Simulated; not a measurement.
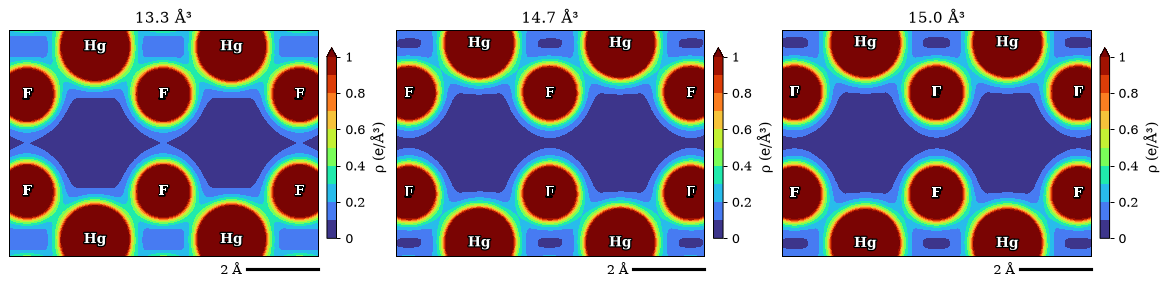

HgF$_{2}$. The valence electron density of cells scaled evenly to different volumes (given per atom above each panel), on the (11̄0) plane of each (indices in the axes of the cell below), at one length scale and on one colour scale.

These are results of an electronic-structure code, Kohn-Sham DFT of a periodic cell, PBEsol, built-in PAW, not measurements.

The density is the valence pseudo-density of a PAW calculation; it isn't the true density close to the nuclei.

The largest cell:

```
Hg F
1.0
     0.00000    2.82433    2.82433
     2.82433    0.00000    2.82433
     2.82433    2.82433    0.00000
Hg F
1 2
Cartesian
  0.0000 0.0000 0.0000
  4.2365 4.2365 4.2365
  1.4122 1.4122 1.4122
```

| volume (Å³/atom) | Hg–F contact in the plane (Å) | ρ at its midpoint (e/Å³) | pressure (GPa) | gap on the mesh (eV) | 
| --- | --- | --- | --- | --- |
| 13.32 | 2.350 | 0.402 | 7.3 | 0.79 | 
| 14.45 | 2.415 | ? | ? | ? | 
| 14.74 | 2.430 | 0.335 | −3.7 | 0.80 | 
| 15.02 | 2.446 | 0.324 | −5.1 | 0.80 | 

Q: What values belong in the row with question marks?

A: Over the known rows ln ρ falls by 2.26 per Å of Hg–F distance (a least-squares line), which gives 0.347 e/Å³ at 2.415 Å; the calculation gives 0.348 e/Å³. For the pressure, a straight line in volume between the neighbouring rows gives −1.5 GPa; the calculation gives −2.0, lower because pressure rises ever faster on compression. For the gap on the mesh, a straight line in volume between the neighbouring rows gives 0.80 eV; the calculation gives 0.80.

Timing: 4 timed runs behind this (PBEsol single point; inputs of 3 atoms) needed 1.9 to 2.1 s of wall time each, on 2 threads of Arm Neoverse N1. Launch command: `dft run input.yaml --threads 2 --pin off --max-ram 5632MiB --backend cpu --events-out ev --progress --plain --runs-dir out`. The hosts were shared, and the program was a development build.
